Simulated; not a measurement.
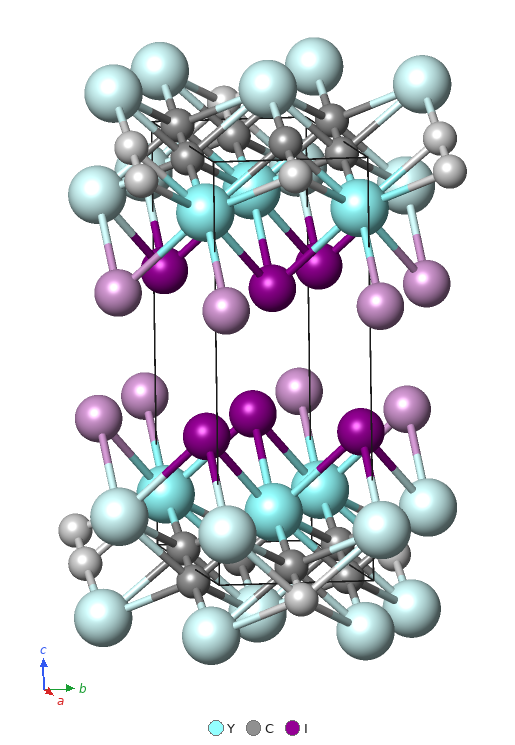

The image is a ball-and-stick drawing of a crystal, viewed slightly off an axis. The box is the conventional unit cell; atoms on or close to its faces, edges and corners are drawn wherever they repeat. Bonds that leave the box are completed with the atoms at their other ends, in fainter colours.

YC I, space group C2/m (No. 12), a = 7.207 Å, b = 3.860 Å, c = 10.383 Å, α = 90.00°, β = 93.77°, γ = 90.00°. Its origin is a structure as deposited in the Crystallography Open Database. Earlier steps of the study may have refined or changed the cell and positions. It went into a calculation with the program.

This one geometry was computed with an electronic-structure code (DFT, plane waves, PAW) at four levels of theory: PBE+D3(BJ) with spin-orbit coupling, r2SCAN, LDA and PBE+D3(BJ).

**Which level gives the highest pressure at this volume, and what does that say about its equilibrium volume?**

Highest: r2SCAN (1.8 GPa), which points to the largest equilibrium volume. Lowest, with the smallest volume: LDA (-2.8 GPa). Levels within 0.5 GPa of each other can't be told apart.

**How does the band gap change with the level of theory?**

All levels give a metal.

**Collect the results in a table.**

| level | cutoff (eV) | k-mesh of the run's cell | gap (eV) | pressure (GPa) |
| --- | --- | --- | --- | --- |
| PBE+D3(BJ) with spin-orbit coupling | 420 | 10×10×4 | metal | 0.0 |
| r2SCAN | 500 | 10×10×4 | metal | 1.8 |
| LDA | 420 | 10×10×4 | metal | -2.8 |
| PBE+D3(BJ) | 420 | 10×10×4 | metal | 0.0 |

Gaps are taken on the k-mesh or band path of each run.

Wall times with 6 atoms in the input: LDA single point, 2.3 min; PBE+D3(BJ) single point, 2.4 min; r2SCAN single point, 3.7 min; PBE+D3(BJ) single point with spin-orbit coupling, 6.2 min. They ran on one thread (processor not recorded). Each time covers all that its run computed. The program was a development build.
